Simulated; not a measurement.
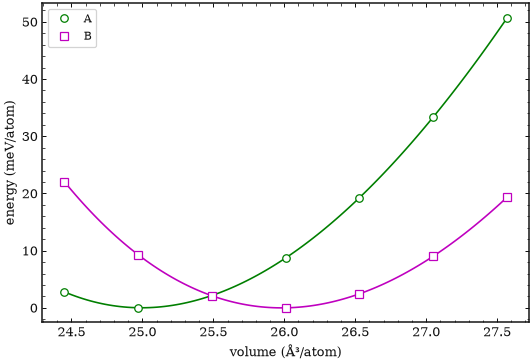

The figure compares two calculations of the energy against volume, each curve from its own zero. The first is for TiTeSe, space group P3m1 (No. 156).

The cell holds 3 atoms.

How it was computed, with an electronic-structure code: plane-wave DFT, no spin polarisation; energies at scaled volumes of the given cell, shape and fractions fixed, counted from the fit's minimum, third-order Birch-Murnaghan fit. Level: r2SCAN.

| setting | value |
| --- | --- |
| k mesh | 8×8×4 |
| occupations | Fermi–Dirac |
| smearing width | 0.05 eV |
| potentials | built-in PAW |
| wave cutoff | 500 eV |
| density cutoff | 2000 eV |

In the second, the level changes from r2SCAN to PBEsol. The second calculation uses wave cutoff 420.0 eV.

Question: Which of A and B is the second calculation, and what did the change do?

Answer: A. The equilibrium volume falls from 25.98 to 24.99 Å³/atom (−3.8 %) and the bulk modulus rises from 70.6 to 72.4 GPa (+2.5 %).

For both, limits of the calculation: the atomic fractions, and in a volume scan the shape, are frozen while scaling, which makes layered, chain and framework solids too stiff.

V0 and the bulk modulus come from third-order Birch–Murnaghan fits.

Timing: 16 timed runs behind this (inputs of 3 atoms) took 4 to 66 s of wall time each (median 8.4 s), on 1 to 2 threads of Arm Neoverse V2 or Intel Xeon at 2.3 GHz. For example: PBEsol single point (7 runs), 4 to 6.1 s each on one thread; r2SCAN equation of state, 66 s on 2 threads. The times give a sense of scale, and aren't a controlled comparison. The hosts were shared, and the program was a development build.
